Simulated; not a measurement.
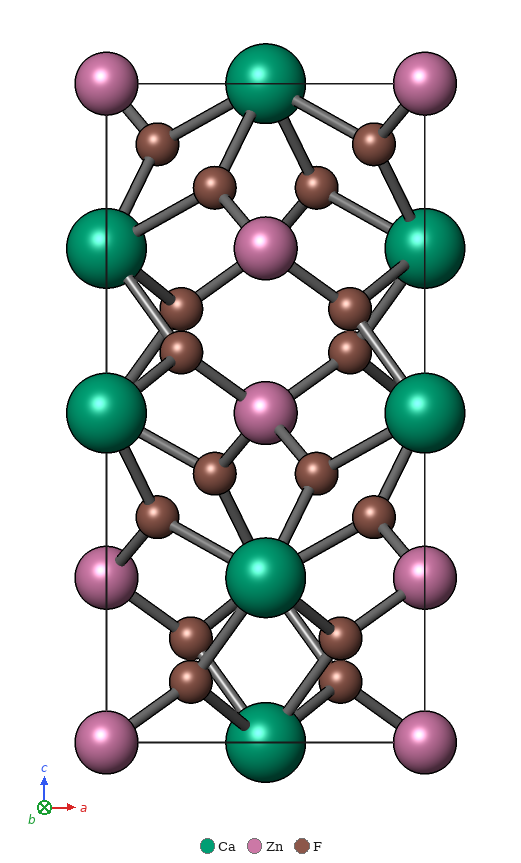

Shown here is a ball-and-stick view of the crystal, taken along the b axis. The conventional unit cell is outlined; an atom on or near a face, edge or corner is repeated at each equivalent position.

The box has a = 5.32 Å, b = 5.32 Å, c = 11.01 Å, α = 90.00°, β = 90.00°, γ = 90.00°.

The composition is CaZnF₄.

### To which lattice type does it belong?

Body-centred tetragonal.

### Which atoms are bonded to Zn?

Four F in a distorted tetrahedral arrangement at about 1.9 Å.

### What is the topology of the bonding, in broad terms?

With all bonds counted the structure is a three-dimensional framework. Leaving out the bonds to Ca, what remains is separate ZnF4 groups.

Provenance: a structure as deposited in the Crystallography Open Database. Earlier steps of the study, as a rule a relaxation of our own, may have changed the cell and positions, so they can lie some per cent off the listed ones. It went into a calculation with the program.

Timing: the PBEsol single point behind this (12 atoms in its input) took 20 s of wall time on one thread of Intel Xeon at 2.7 GHz, with a peak memory of 0.6 GiB. The host was shared, and the program was a development build.
